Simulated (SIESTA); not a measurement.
## BaTiO3: 7 runs along one coordinate

System: BaTiO3 (5 atoms in the cell).
Method: Kohn-Sham DFT of a periodic cell, vdW-DF-cx, PseudoDojo 0.4 standard, converted to PSML, no spin polarisation (SIESTA 5.4.2).

The 7 runs differ only in the geometry, by an even scaling of the cell at fixed fractional positions. The structure derives from an entry of the Crystallography Open Database.

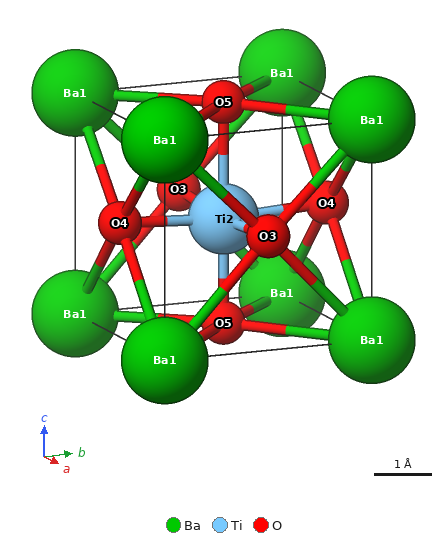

Figure 1. The structure of run 4 (ball-and-stick view of the cell of the calculation, seen slightly off an axis; atoms are numbered from 1 in the order of the input).

**Input of run 4**
```
SystemName                      BaTiO3
SystemLabel                     BaTiO3
NumberOfSpecies                 3
NumberOfAtoms                   5
%block ChemicalSpeciesLabel
  1  56 Ba
  2  22 Ti
  3   8 O
%endblock ChemicalSpeciesLabel

LatticeConstant                 1.0 Ang
%block LatticeVectors
     3.9998000000     0.0000000000     0.0000000000
     0.0000000000     3.9998000000     0.0000000000
     0.0000000000     0.0000000000     4.0180000000
%endblock LatticeVectors
AtomicCoordinatesFormat         Fractional
%block AtomicCoordinatesAndAtomicSpecies
     0.0000000000     0.0000000000     0.0000000000  1  Ba
     0.5000000000     0.5000000000     0.4900000000  2  Ti
     0.0000000000     0.5000000000     0.5170000000  3  O
     0.5000000000     0.0000000000     0.5170000000  3  O
     0.5000000000     0.5000000000     0.0190000000  3  O
%endblock AtomicCoordinatesAndAtomicSpecies

%block kgrid.MonkhorstPack
    7   0   0  0.0
    0   7   0  0.0
    0   0   7  0.0
%endblock kgrid.MonkhorstPack
XC.Functional                   VDW
XC.Authors                      BH
PAO.BasisSize                   DZP
PAO.EnergyShift                 0.002 Ry
Mesh.Cutoff                     800 Ry
OccupationFunction              FD
ElectronicTemperature           0.05 eV
MaxSCFIterations                120
SCF.MustConverge                false
SCF.Mixer.Method                Pulay
SCF.Mixer.Weight                0.25
SCF.Mixer.History               8
SCF.DM.Tolerance                5.0e-05
SCF.H.Tolerance                 1.0e-03 eV
WriteForces                     true
Charge.Mulliken                 end
%block PAO.Basis
  Ba 5
  n=5 0 1
    4.548
  n=6 0 2
    9.500 0.000
  n=5 1 1
    5.447
  n=6 1 1
    9.500
  n=5 2 1
    7.000
%endblock PAO.Basis
```

Command:
```bash
siesta < BaTiO3.fdf > BaTiO3.out 2>&1
```

Run 3 differs from it as follows:
```diff
-     3.9998000000     0.0000000000     0.0000000000
-     0.0000000000     3.9998000000     0.0000000000
-     0.0000000000     0.0000000000     4.0180000000
+     3.9729548958     0.0000000000     0.0000000000
+     0.0000000000     3.9729548958     0.0000000000
+     0.0000000000     0.0000000000     3.9910327445
```

**Results, with one run withheld**

```tsv
run	volume per atom (Å³)	free energy per atom, from the lowest run given (meV)	pressure (GPa)	gap on the mesh (eV)
1	12.085	28.40	12.58	1.89
2	12.342	12.08	7.87	1.85
3	12.599	?	?	?
4	12.856	0.00	−0.06	1.77
5	13.113	2.87	−3.44	1.73
6	13.371	10.84	−6.43	1.69
7	13.628	23.36	−9.09	1.65
```

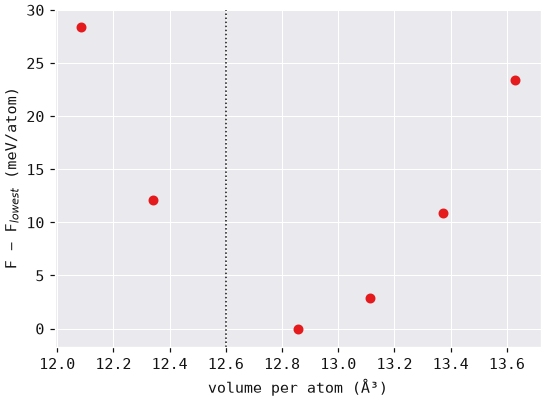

Figure 2. Free energy per atom of the runs given; the dotted line marks run 3.

Estimate the energy of run 3 from the others.

A cubic polynomial in V^(−2/3) (the Birch–Murnaghan form), fitted to the 6 runs given, misses them by at most 0.01 meV per atom. With x = V^(−2/3) − 0.18199 Å⁻², it reads F = 0.048349 − 264.87 x + 4.8203e+05 x² + 7.3586e+05 x³ (meV per atom). At run 3 it gives 2.86 meV per atom, and the run itself gives 2.87. The slope of the fit gives a pressure −dF/dV of 3.69 GPa there, and the run prints 3.70 GPa. The fit has its minimum at 12.851 Å³ per atom, where V d²F/dV² gives 178 GPa. Cell shape and fractional positions are held, so this is the stiffness under even scaling; the relaxed bulk modulus wasn't computed. The gap on the mesh goes, without turning, from 1.89 eV in run 1 to 1.65 eV in run 7; run 3 has 1.81 eV. These are gaps of this functional on this mesh, which can miss the band edges; they aren't the measured gap.

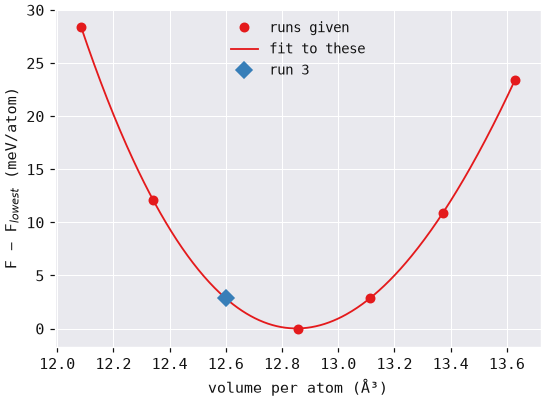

Figure 3. The fit and the withheld run.

**Some lines of the output (run 3)**
```
[...]
outcell: Cell volume (Ang**3)        :     62.9959
stepf: Fermi-Dirac step function
siesta: Etot    =     -3721.961401
siesta: FreeEng =     -3721.961401
        iscf     Eharris(eV)        E_KS(eV)     FreeEng(eV)     dDmax    Ef(eV) dHmax(eV)
siesta: E_KS(eV) =            -3736.1542
siesta: E_KS - E_eggbox =     -3736.1542
siesta: Etot    =     -3736.154228
siesta: FreeEng =     -3736.154228
siesta:         Fermi =      -8.512493
siesta: Cell volume =         62.995940 Ang**3
    Orbital volume contribution        =           4.824805 eV
```

Notes on the run: xc_check: WARNING: Pseudopotential generated with GGA PBE functional. Points of doubt noted for this run: mulliken charges of long orbitals. With a small basis of atomic orbitals these values can differ much from converged plane-wave results.

Timing: 7 timed runs behind this (vdW-DF-cx single point; inputs of 5 atoms) took 2.9 to 3.1 min of wall time each (median 3 min), on one thread of Arm Neoverse V1. Launch command of the longest: `siesta BaTiO3.fdf > BaTiO3.out 2>&1`. The hosts were shared with other jobs, which can slow a run.
